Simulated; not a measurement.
A series of calculations on Ag

**1. Relaxation**

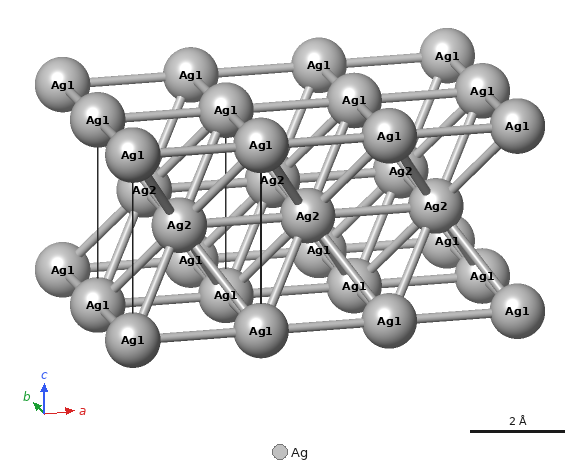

Starting structure of solid Ag (set up in I4/mmm). The picture is a ball-and-stick view of the cell of the calculation, repeated 3 × 2 × 1 with one cell outlined, seen slightly off an axis.

Case: biaxial strain in the a-b plane of -1.5 %; c and atoms relaxed.

Computed with an electronic-structure code, DFT r2SCAN, scalar-relativistic, plane waves, PAW.

Input file:
```yaml
crystal:
  lattice:
    - [2.0213955079, 2.0213955079, 0.0]
    - [-2.0213955079, 2.0213955079, 0.0]
    - [0.0, 0.0, 4.1412955685]
  atoms:
    - { symbol: Ag, position: [0.0, 0.0, 0.0] }
    - { symbol: Ag, position: [0.5, 0.5, 0.5] }
basis:
  ecutwfc: 500
kpoints:
  mp_grid: { grid: [18, 18, 12] }
hamiltonian:
  xc: r2scan
scf:
  occupations: { method: gaussian, width: 0.1 }
output:
  forces: true
  stress: true
  eigenvalues: true
relax:
  adjacent_minimum: "off"
  f_tol: 0.008
  max_steps: 40
  cell: { stress_tol: 0.015, fix: [a, b, gamma] }
```

Launched with:
```bash
dft run input.yaml --threads 1 --pin off --max-ram 2560MiB --backend cpu --events-out ev --progress --plain --runs-dir out
```

> Where does the relaxation end?

Over 2 accepted moves (3 points after the start) the energy falls by 0.9 meV per atom. All forces vanish by symmetry, so only the cell relaxes. The pressure goes from 2.39 to 1.13 GPa. The SCF was repeated once at an unchanged geometry on a basis and grid sized afresh for the cell, which shifted the energy by 0.1 meV per atom at most. No atom moves by more than 0.005 Å relative to the cell. Cell: a = b unchanged at 2.859 Å, c 4.141 → 4.189 Å (+1.1 %). Volume +1.1 %. Near-neighbour distances that change, for instance: Ag1–Ag2 2.894 → 2.911 Å. The space group stays I4/mmm (No. 139). The run took 66 s on 1 thread of Intel(R) Xeon(R) 6975P-C (Granite Rapids), with other jobs on the host, peak memory 0.69 GiB.

After the run, drawn alike:

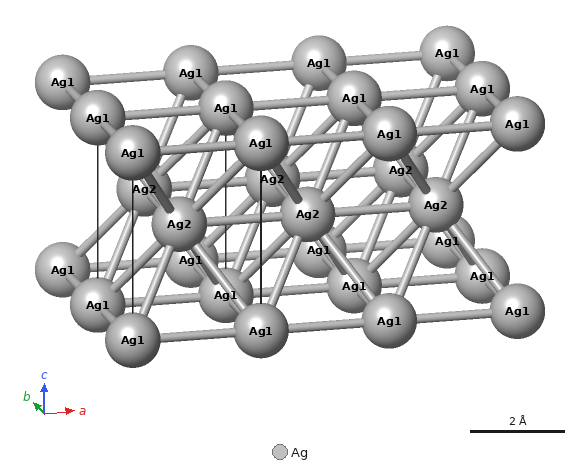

**2. Relaxation**

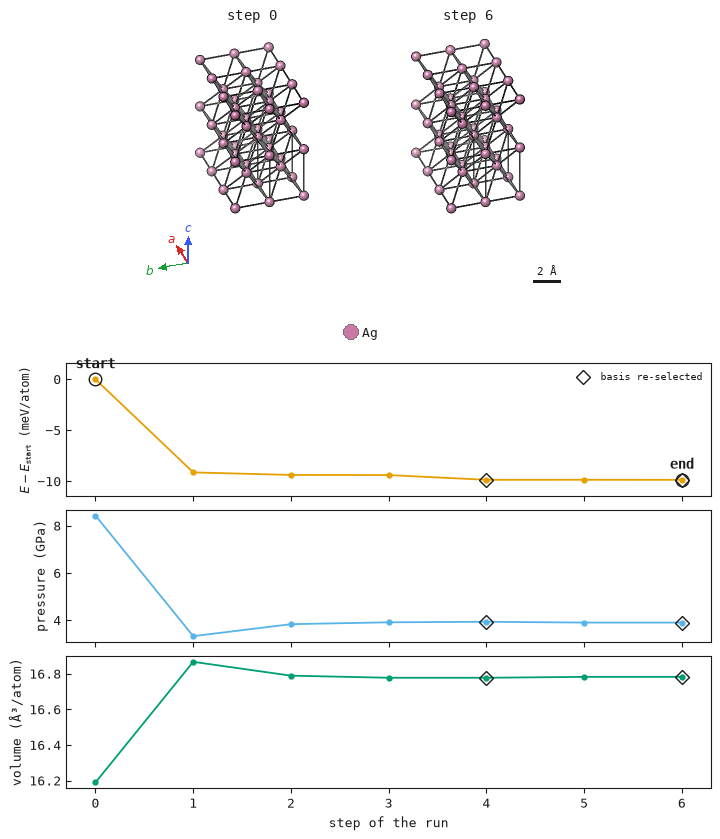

First and last geometry of a relaxation of crystalline Ag (set up in I4/mmm), with the history of the run. A ball-and-stick model of the cell of the calculation, repeated 3 × 2 × 2 with one cell outlined, seen from a free direction.

Case: biaxial strain in the a-b plane of -4.5 %; c and atoms relaxed.

Method: DFT r2SCAN, scalar-relativistic, plane waves, PAW. Settings: plane-wave cutoff 500 eV; k-point mesh 18 × 18 × 12; occupations gaussian; smearing width 0.1 eV; no spin polarisation; cell relaxed at fixed a, b, gamma; force threshold 0.008 eV/Å; at most 40 steps.

**Did the run converge, and what did it change?**

It converged. The energy falls by 9.8 meV per atom in 4 accepted moves (6 points after the start). All forces vanish by symmetry, so only the cell relaxes. The pressure goes from 8.44 to 3.90 GPa. The SCF was repeated twice at an unchanged geometry on a basis and grid sized afresh for the cell, which shifted the energy by 0.5 meV per atom at most. The atoms keep their places relative to the cell (all moves are under 0.005 Å). The drawn cell changes as follows: a = b unchanged at 2.772 Å, c 4.215 → 4.370 Å (+3.7 %); the volume changes by +3.7 %. Among the contacts that change: Ag–Ag 2.878 → 2.935 Å. The space group stays I4/mmm (No. 139).

| step | E − E(0), meV/atom | pressure, GPa | volume, Å³/atom | note |
| --- | --- | --- | --- | --- |
| 0 | 0.00 | 8.44 | 16.190 |  |
| 1 | -9.12 | 3.33 | 16.868 |  |
| 2 | -9.37 | 3.83 | 16.790 |  |
| 3 | -9.38 | 3.91 | 16.778 |  |
| 4 | -9.84 | 3.93 | 16.778 | same geometry, new basis |
| 5 | -9.84 | 3.90 | 16.783 |  |
| 6 | -9.85 | 3.90 | 16.783 | same geometry, new basis |

**3. Series**

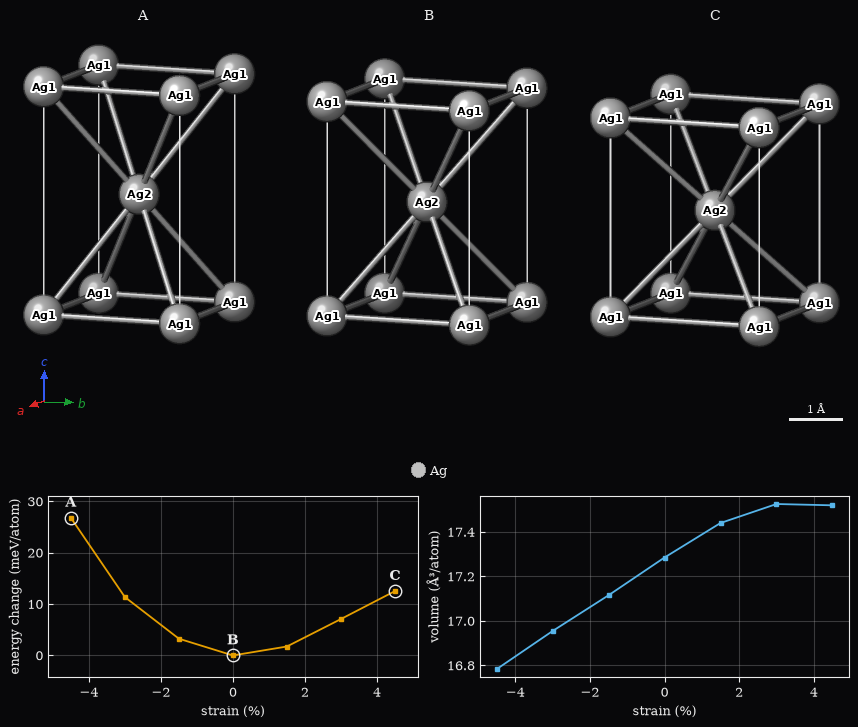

Members of a series of calculations on a crystal of Ag (set up in Fm-3m), marked on the first curve. A ball-and-stick model of the cell of the calculation, seen slightly off an axis.

Level of theory: DFT r2SCAN, scalar-relativistic, plane waves, PAW. Set-up: plane-wave cutoff 500 eV; k-point mesh 18 × 18 × 12; occupations gaussian; smearing width 0.1 eV; no spin polarisation.

Describe the series.

Answer. Biaxial strain in the a–b plane, c and atoms relaxed. A (strain −4.5 %): energy change 26.8 meV/atom, volume 16.78 Å³ per atom. B (strain 0.0 %): energy change 0.0 meV/atom, volume 17.29 Å³ per atom. C (strain 4.5 %): energy change 12.5 meV/atom, volume 17.52 Å³ per atom. The rest compares A with C. The volume changes by +4.4 %, with a = b 2.772 → 3.033 Å (+9.4 %), c 4.370 → 3.809 Å (−12.8 %). Among the bonded contacts that change: Ag–Ag 2.772 → 3.033 Å, Ag–Ag 2.935 → 2.868 Å.
